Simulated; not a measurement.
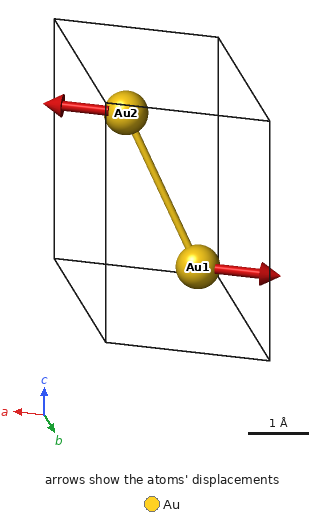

The lowest optical mode of crystalline Au, space group P6₃/mmc (No. 194), at the zone centre. The red arrows are the displacements of the atoms (eigenvector over the root of the mass), of arbitrary overall length and sign. Style: ball-and-stick. Shown: the conventional cell, from a free direction. Lengths and directions refer to the drawn axes.

Level of theory: DFT LDA, scalar-relativistic, plane waves, PAW. (plane-wave cutoff 420 eV; k-point mesh 20 × 20 × 10; occupations fermi dirac; smearing width 0.15 eV; no spin polarisation)

The frequencies depend somewhat on the k-mesh and the smearing.

Question: Is this crystal at a minimum with respect to the drawn distortion?

Answer: Yes: this softest mode has a real frequency, and so have all others here. That speaks for this wave vector alone: the rest of the zone isn't judged here. This is the E₂g mode (doubly degenerate; one member of the set is drawn) at 40 cm⁻¹, the lowest optical level, Raman-active by symmetry. All motion is along a; atoms of one kind move against one another, with no net shift of their sublattice.

Cost: the LDA phonon run behind this took 25 min on 2 threads of virtual AMD Turin (Zen 5), with a peak memory of 4.1 GiB. The command was `dft run input.yaml --threads 2 --pin off --max-ram 6144MiB --backend cpu --events-out ev --progress --plain --runs-dir out`. The host was shared, so the time is rough. The program was a development build.
